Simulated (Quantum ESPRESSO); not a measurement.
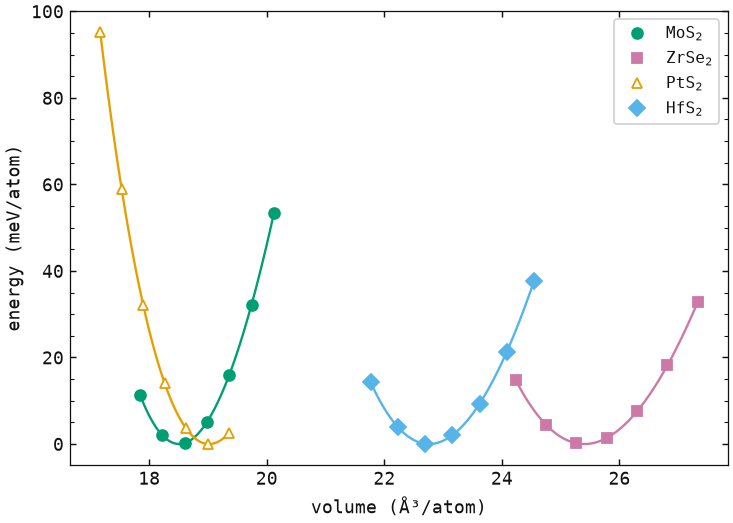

The picture above shows the energy against volume, with one curve for each compound, for HfS₂, MoS₂, PtS₂ and ZrSe₂ (all in space group P-3m1 (No. 164)).

Calculation (Quantum ESPRESSO 7.5): plane-wave DFT, no spin polarisation; energies at scaled volumes of the given cell, shape and fractions fixed, counted from the fit's minimum, third-order Birch-Murnaghan fit. Level: PBEsol.

occupations Fermi–Dirac; smearing width 0.05 eV; potentials PseudoDojo 0.4.1 SR PBEsol standard.

Settings that differ: MoS2: density cutoff 4350 eV, wave cutoff 1090 eV, k mesh 9×9×4; ZrSe2: density cutoff 4680 eV, wave cutoff 1170 eV, k mesh 8×8×5; PtS2: density cutoff 4570 eV, wave cutoff 1140 eV, k mesh 9×9×5; HfS2: density cutoff 3160 eV, wave cutoff 789 eV, k mesh 8×8×5.

### Order the curves by fitted equilibrium volume, smallest first.

MoS₂ 18.510, PtS₂ 19.017, HfS₂ 22.760, ZrSe₂ 25.403 Å³/atom.

### Order the curves by fitted bulk modulus, smallest first.

ZrSe₂ 81.4, HfS₂ 97.8, PtS₂ 139.2, MoS₂ 141.8 GPa.

Keep in mind: spin-orbit coupling left out, heavy elements (PtS2); the atomic fractions, and in a volume scan the shape, are frozen while scaling, which makes layered, chain and framework solids too stiff.

Run times: 4 timed runs behind this (PBEsol equation of state; inputs of 3 atoms) took 5.9 to 14 min of wall time each, on one thread of Arm Neoverse V1 or Arm Neoverse V2. Launch command: `OMP_NUM_THREADS=1 pw.x -in pw.in > pw.out`. The hosts were shared with other jobs, which can slow a run.
